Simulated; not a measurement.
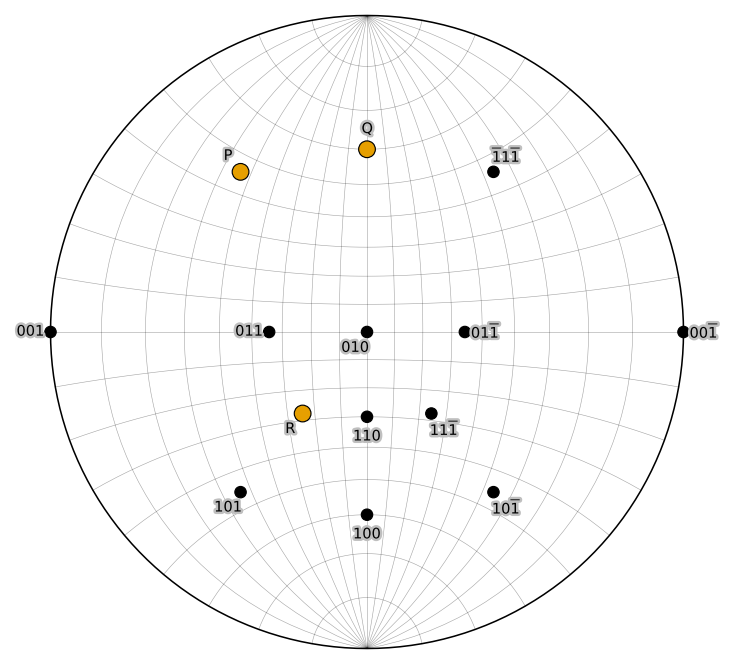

Crystal: Ni2Ge, the geometry relaxed with DFT PBE, scalar-relativistic, plane waves, PAW. Stereographic projection of plane normals (upper hemisphere) centred on (0 1 0). The drawing is computed from the coordinates (standard cell, symmetry found to 0.002 Å).

a = 4.028 Å, b = 4.028 Å, c = 5.101 Å, α = 90.00°, β = 90.00°, γ = 120.00°.

Index the poles marked P, Q, R.

P is (−1 1 1), in four indices (−1 1 0 1), 65.6° from the centre; Q is (−1 1 0), in four indices (−1 1 0 0), 60.0° from the centre; R is (1 1 1), in four indices (1 1 −2 1), 36.3° from the centre.

What is the angle between the normals of (0 1 −1) and (1 1 1), and what are their d_hkl = 1/|g|?

62.8°; d = 2.879 Å and 1.873 Å.

Timing: the PBE cell relaxation behind this (6 atoms in its input) took 3.1 min on one thread (processor not recorded). The program was a development build.
